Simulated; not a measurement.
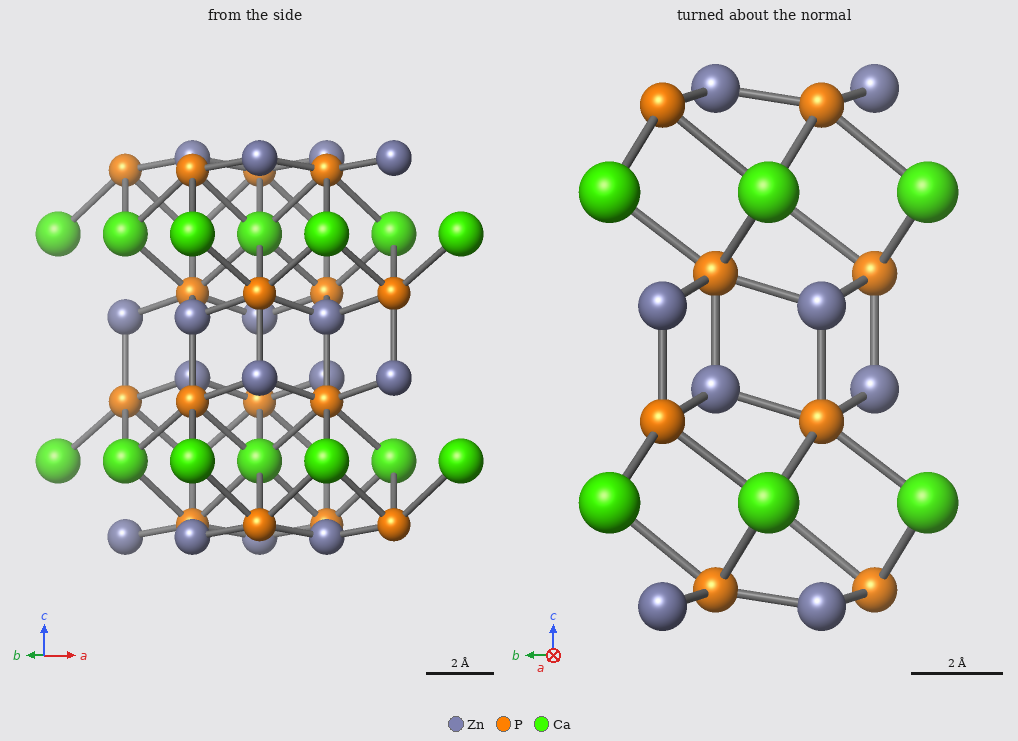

A ball-and-stick picture of a periodic slab, seen from the side and turned about the normal. The surface normal points up in side views; the vacuum is left out. 2×2 cells are drawn in the plane, with atoms at the edges repeated.

The cell holds 2 Ca, 4 Zn, 4 P. The slab was cut from bulk CaZn2P2 (P-3m1).

### What is the thickness of the slab?

About 11 Å from the lowest to the highest atom.

### Index the surface.

(0 0 1).

Electronic-structure method: unnamed code, DFT PBE, scalar-relativistic, plane waves, PAW. Parameters: a basis cut at 420 eV, a 9×9×1 grid in reciprocal space, Gaussian smearing of 0.05 eV, no spin polarisation.

### Place the band edges on the vacuum scale of the top face.

The valence edge lies 4.52 eV below it (ionisation potential) and the conduction edge 3.44 eV (electron affinity). These are Kohn-Sham band edges, only estimates of the true removal and addition energies, and on cut faces they can belong to dangling-bond states in place of the bulk bands.

The model was built from a structure based on an entry of the Crystallography Open Database, from which, or from its relaxed cell, a slab was cut. The atoms were relaxed in a fixed cell with the program, DFT PBE, scalar-relativistic, plane waves, PAW.

Run time: the PBE relaxation behind this (10 atoms in its input) took 86 s (wall time) on one thread (processor not recorded). The program was a development build.
